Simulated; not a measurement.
**MoSe$_{2}$: band-structure calculation (part 2 of 2)**

The same run, continued: MoSe$_{2}$ (R3m, 3 atoms in the cell); DFT, HSE06, plane waves, PAW, no spin polarisation; cutoff 420 eV, 6×6×6 k-mesh, fixed occupations. The structure derives from a Materials Project entry. The geometry comes from this level: r2scan-rvv10.

Geometry of the input (Å; fractional positions):
```
1.6542  0.9550  6.5330
-1.6542  0.9550  6.5330
0.0000  -1.9101  6.5330
Mo 0.6668  0.6668  0.6668
Se 0.4179  0.4179  0.4179
Se 0.2489  0.2489  0.2489
```

**Output, continued**
```
--- Stress (GPa, compression-positive) ---
       -2.196798       0.000000       0.000000
        0.000000      -2.196798      -0.000000
        0.000000      -0.000000      -1.100937
  P = ⅓ Tr σ = -1.8315 GPa (-18.315 kbar)
--- Band table (eV; the first three rows and the last of 32) ---
  k-point 0: bands = ["-53.5550", "-40.0143", "-40.0143", "-40.0132", "-40.0132", "-39.9693", "-39.9693", "-39.9667", "-39.9667", "-39.9524", "-39.9483", "-26.2989", "-26.0924", "-26.0924", "-4.5776", "-3.0603", "4.5527", "8.7372", "8.7372", "9.9217", "9.9217", "10.5444", "10.6408", "14.7447", "14.7447", "15.1679", "15.1679"]
  k-point 1: bands = ["-53.5481", "-40.0142", "-40.0132", "-40.0132", "-40.0121", "-39.9696", "-39.9695", "-39.9671", "-39.9668", "-39.9518", "-39.9477", "-26.2821", "-26.1731", "-26.1110", "-4.1605", "-2.8749", "5.0609", "7.8114", "8.6250", "9.1576", "9.3159", "10.4628", "10.7440", "13.8309", "14.5725", "14.6331", "15.2615"]
  k-point 2: bands = ["-53.5341", "-40.0142", "-40.0130", "-40.0109", "-40.0099", "-39.9703", "-39.9698", "-39.9678", "-39.9671", "-39.9507", "-39.9466", "-26.3316", "-26.2480", "-26.1480", "-3.1605", "-2.4416", "5.4919", "6.5592", "6.9803", "8.4131", "9.7149", "10.0632", "10.0738", "13.5841", "13.9418", "15.5521", "15.8047"]
  k-point 31: bands = ["-53.5550", "-40.0143", "-40.0143", "-40.0132", "-40.0132", "-39.9694", "-39.9694", "-39.9666", "-39.9666", "-39.9522", "-39.9484", "-26.2990", "-26.0924", "-26.0924", "-4.3071", "-3.4782", "5.6773", "8.0657", "8.7185", "8.7185", "9.9552", "9.9552", "11.6840", "14.8704", "14.8704", "15.0036", "15.0036"]
```

**File bands.tsv**
```
# k_distance	band_0	band_1	band_2	band_3	band_4	band_5	band_6	band_7	band_8	band_9	band_10	band_11	band_12	band_13	band_14	band_15	band_16	band_17	band_18	band_19	band_20	band_21	band_22	band_23	band_24	band_25	band_26
# fermi_ev = 11.683951
# lock_threshold_ev = 1e-6
# [0, 0, 0] at k_distance = 0.000000
# [-0.5, -0.5, -0.5] at k_distance = 0.480883
# [-0.5, -0.1809135792, -0.8190864208] at k_distance = 1.692908
# [-0.1809135792, 0.1809135792, -0.5] at k_distance = 2.026918
# [0, 0, -0.5] at k_distance = 2.714104
# [0, 0.3404567896, -0.3404567896] at k_distance = 3.380688
# [-0.3404567896, 0, -0.6595432104] at k_distance = 3.704684
# [-0.5, 0, -0.5] at k_distance = 4.310697
# [0, 0.1875, -0.1875] at k_distance = 4.988723
# [-0.1628222213, 0.1628222213, -0.5] at k_distance = 5.558516
# levels_relative_to = fermi_ev
# free_energy_ev = -15901.139636
# largest_residual_norms_ev = 3.188e-5 1.861e-4 1.923e-4 2.214e-4 2.200e-4 1.418e-4 1.555e-4 1.546e-4 1.561e-4 1.347e-4 1.676e-4 9.771e-5 1.170e-4 1.223e-4 2.462e-4 2.254e-4 8.909e-4 9.048e-4 9.677e-4 1.303e-3 1.352e-3 1.101e-3 9.038e-4 1.011e-3 1.004e-3 1.075e-3 1.152e-3
0.000000	-65.238965	-51.698237	-51.698237	-51.697195	-51.697195	-51.653275	-51.653275	-51.650620	-51.650620	-51.636303	-51.632238	-37.982843	-37.776367	-37.776367	-16.261527	-14.744284	-7.131250	-2.946766	-2.946766	-1.762272	-1.762272	-1.139549	-1.043171	3.060714	3.060714	3.483965	3.483965
0.480883	-65.238965	-51.698241	-51.698241	-51.697191	-51.697191	-51.653372	-51.653372	-51.650530	-51.650530	-51.636169	-51.632367	-37.982903	-37.776381	-37.776381	-15.991070	-15.162146	-6.006622	-3.618265	-2.965462	-2.965462	-1.728763	-1.728763	0.000000	3.186416	3.186416	3.319685	3.319685
1.692908	-65.207663	-51.696079	-51.695293	-51.694622	-51.694180	-51.654961	-51.654056	-51.652027	-51.651203	-51.633823	-51.629766	-38.013770	-37.977861	-37.906770	-13.856737	-13.762738	-6.107329	-5.608843	-4.860477	-4.374682	-3.826515	-2.796329	-0.408070	1.543321	2.800004	3.519150	4.844098
2.026918	-65.207663	-51.696079	-51.695293	-51.694622	-51.694180	-51.654961	-51.654056	-51.652027	-51.651203	-51.633823	-51.629766	-38.013770	-37.977861	-37.906770	-13.856737	-13.762738	-6.107329	-5.608843	-4.860477	-4.374682	-3.826515	-2.796329	-0.408070	1.543321	2.800004	3.519150	4.844098
2.714104	-65.211029	-51.698205	-51.696799	-51.693738	-51.692685	-51.654604	-51.653928	-51.651978	-51.651243	-51.634053	-51.629953	-38.093520	-37.914802	-37.850467	-14.194505	-13.872794	-6.900376	-5.715477	-4.969215	-3.635721	-2.306688	-1.356000	-1.161376	2.097157	2.445964	4.232785	4.247053
3.380688	-65.207597	-51.696024	-51.695320	-51.694552	-51.694253	-51.654963	-51.654062	-51.652031	-51.651207	-51.633820	-51.629758	-38.009977	-37.982595	-37.906608	-13.856095	-13.753140	-6.115138	-5.588959	-4.912879	-4.380734	-3.761696	-2.840281	-0.393328	1.515890	2.805350	3.499728	4.863023
3.704684	-65.207597	-51.696024	-51.695320	-51.694552	-51.694253	-51.654963	-51.654062	-51.652031	-51.651207	-51.633820	-51.629758	-38.009977	-37.982595	-37.906608	-13.856095	-13.753140	-6.115138	-5.588959	-4.912879	-4.380734	-3.761696	-2.840281	-0.393328	1.515890	2.805350	3.499728	4.863023
4.310697	-65.211032	-51.698177	-51.696824	-51.693735	-51.692689	-51.654666	-51.654061	-51.651921	-51.651105	-51.633990	-51.630011	-38.093582	-37.914740	-37.850433	-14.092352	-13.988758	-6.760665	-5.894531	-4.628085	-3.545457	-2.912741	-1.382356	-1.186060	2.046848	2.604924	3.692970	4.741205
4.988723	-65.218462	-51.697688	-51.696539	-51.695337	-51.694309	-51.654244	-51.653792	-51.651576	-51.651126	-51.634657	-51.630565	-37.988196	-37.933059	-37.853946	-14.900766	-14.118770	-6.011479	-4.803299	-4.594113	-3.623696	-2.619006	-1.616021	-1.204652	1.408034	2.416488	3.066199	4.567936
5.558516	-65.207582	-51.696012	-51.695323	-51.694530	-51.694279	-51.654955	-51.654064	-51.652032	-51.651210	-51.633823	-51.629754	-38.008702	-37.984063	-37.906571	-13.862347	-13.744243	-6.115985	-5.608599	-4.942949	-4.334930	-3.738642	-2.846669	-0.394621	1.504171	2.781824	3.473183	4.864636
```

**File rho_z.tsv**
```
# z_ang	rho[e/angstrom^3]
# format = dft-planar-average/11
# lattice	1.654157035	0.955028010	6.532961516
# lattice	-1.654157035	0.955028010	6.532961516
# lattice	0.000000000	-1.910056019	6.532961516
# sites	3
# site	42	0.000000000	-0.000000000	13.068531196
# site	34	0.000000000	-0.000000000	8.190769968
# site	34	0.000000000	-0.000000000	4.879084396
0.000000	2.460353e-1
0.283603	2.905808e-1
0.567205	3.845285e-1
0.850808	5.468145e-1
1.134410	7.778706e-1
1.418013	1.023648e0
1.701615	1.194930e0
1.985218	1.260246e0
2.268820	1.281375e0
2.552423	1.310642e0
2.836025	1.307141e0
3.119628	1.212042e0
3.403230	1.049943e0
3.686833	8.962167e-1
3.970435	7.901136e-1
4.254038	7.226038e-1
4.537640	6.718542e-1
4.821243	6.203930e-1
5.104845	5.565468e-1
5.388448	4.775812e-1
5.672050	3.920758e-1
5.955653	3.155557e-1
6.239255	2.618391e-1
6.522858	2.379284e-1
```

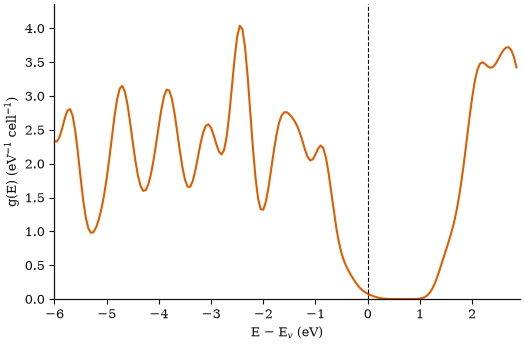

*Density of states (the curve is built from the levels of the k mesh with Gaussians 0.4 eV wide, which also blur the band edges), with energies from the valence-band top.*

There is a gap of 1.46 eV on the k-point mesh. Small ripples come from the finite k-point mesh.

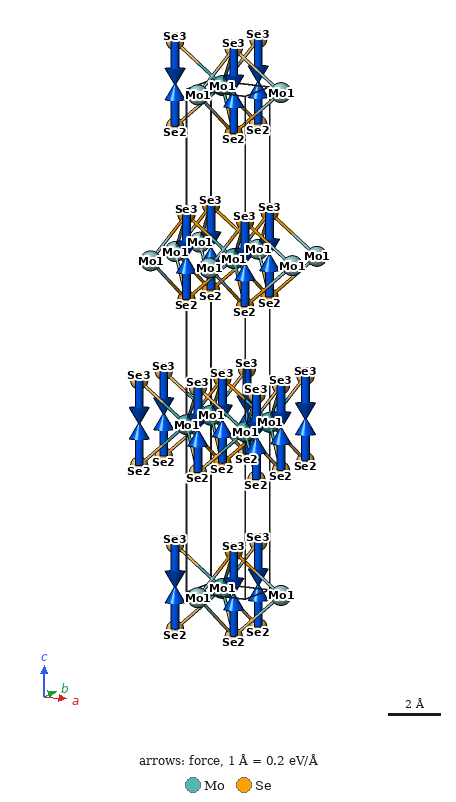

*Forces on the atoms as blue arrows (ball-and-stick view of the cell 3 times as large as that of the calculation, set on its symmetry axes, seen slightly off an axis; neighbours outside the cell are drawn fainter; atoms are numbered from 1 in the order of the input); the smallest are left out.*

The largest act on Se2, Se3 (0.35 eV/Å). The geometry is not a stationary point of this energy.

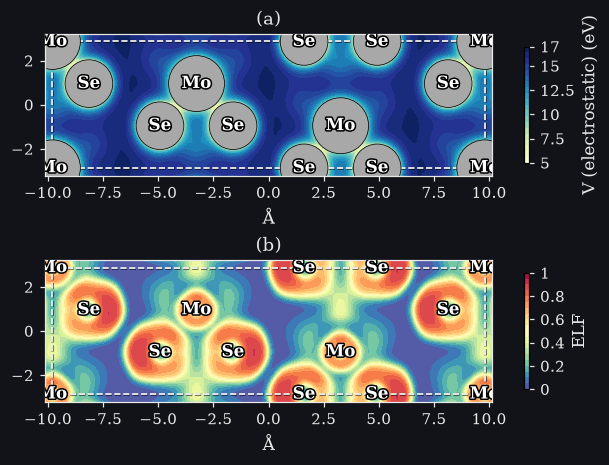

*(a) electrostatic potential (local pseudopotential plus Hartree) felt by an electron; (b) ELF on the (110) plane of the conventional cell. Grey discs, where drawn, cover atomic cores.*

The section cuts through Mo and Se sites. Mo–Se (2.53 Å): the ELF is about 0.50 at the midpoint. The strong features right at Mo lie inside the PAW spheres (semicore, d or f shells) and say nothing about bonding. Outside the cores the potential energy rises away from the atoms and is highest about 2.4 Å from the nearest atoms; outside the discs it spans about 11 eV, and its zero is arbitrary. The fields are those of the smooth PAW valence density.

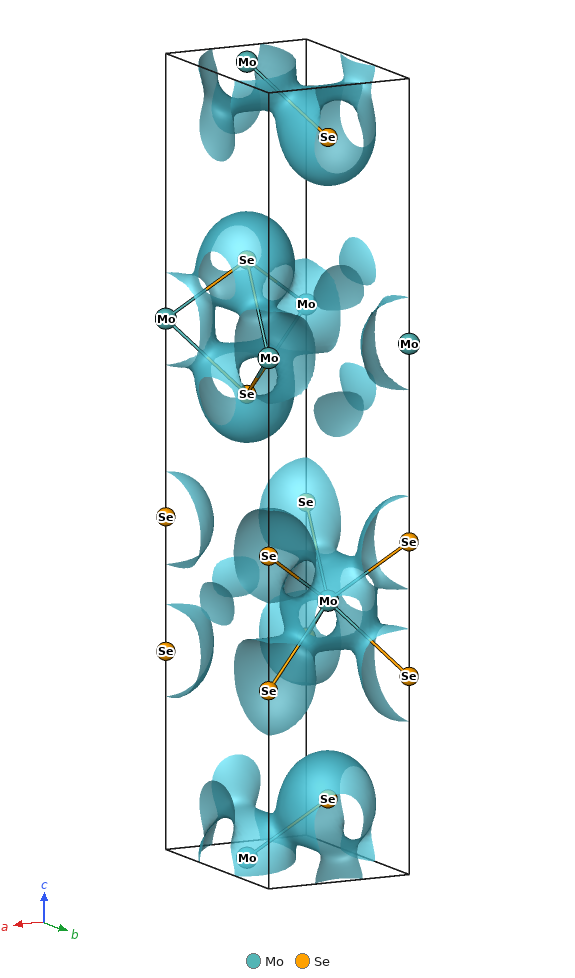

*Isosurface of the valence charge density (pseudo) at 0.4 e/Å³ (cyan), seen at an oblique angle. Sticks mark near contacts. The outline is the cell set on symmetry axes.*

At this value the density is joined into sheets; it holds about 85 % of the electrons treated as valence (semicore included). On the grid the lowest density along these lines, outside the cores, is 0.54 e/Å³ (Mo–Se, 2.53 Å).

**Key numbers**

| quantity | value |
| --- | --- |
| outcome | converged |
| space group (tolerance 0.01 Å) | R3m (160) |
| electrons treated | 46 |
| free energy | −15901.1396 eV |
| Fermi energy | 11.684 eV |
| gap on the k-point mesh | 1.46 eV |
| pressure | −1.83 GPa |
| largest force (length of the vector) | 0.350 eV/Å |
| hardware | 2 threads of Arm Neoverse V1, 24 GiB of memory available, shared host |
| wall time | 4.5 min (CPU time 8.8 min) |
| peak memory | 2 GiB |

The program warns: the exchange loop's threshold is looser than advised for the stress; the SCF threshold is looser than advised for the printed stress.
